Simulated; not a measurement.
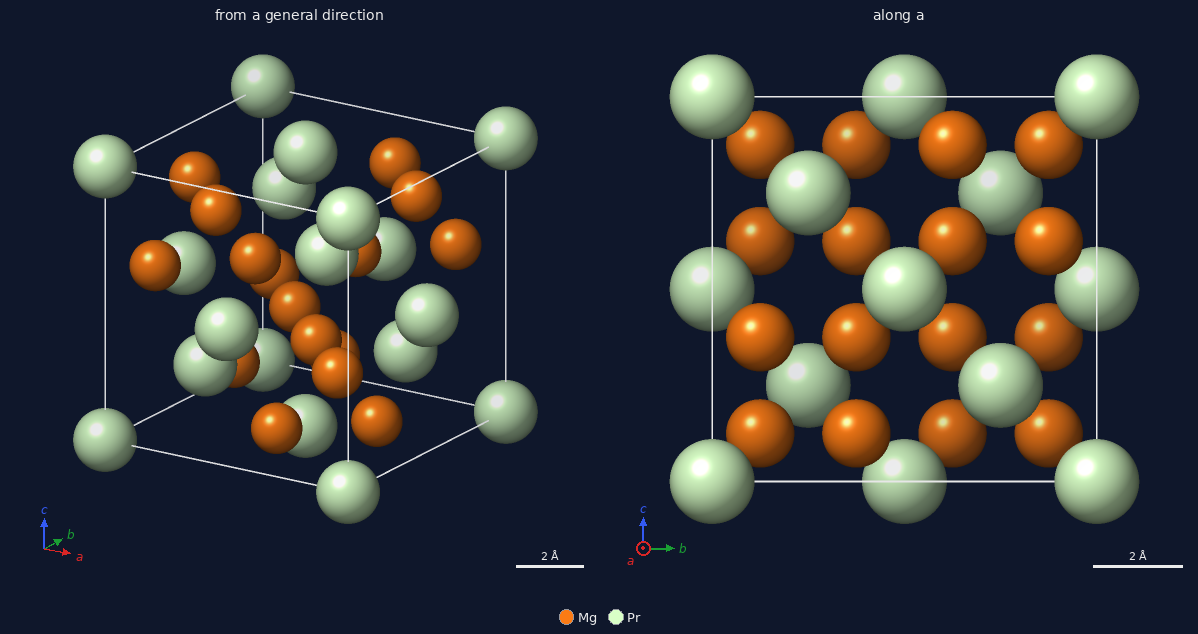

The image is a spheres-only drawing of a crystal, viewed from a general direction and along the a axis. The parallelepiped is the conventional unit cell.

Question: Formula?

Answer: PrMg2. The cell holds 8 Pr, 16 Mg, counting shared atoms by their share.

Question: State the lattice type.

Answer: Face-centred cubic.

Question: Identify the space group.

Answer: Fd-3m (No. 227), with Mg on 16d and Pr on 8a.

Question: To which structure type does it belong?

Answer: Cubic Laves phase (C15, MgCu₂ type).

The cell started as a structure as deposited in the Crystallography Open Database. Earlier steps of the study may have refined or changed the cell and positions. It was set up as input for a calculation with the program.

Timing: the run behind this (6 atoms in its input) lasted 20 s of wall time on 2 threads of Arm Neoverse V1, with a peak memory of 0.47 GiB. The host was shared, and the program was a development build.
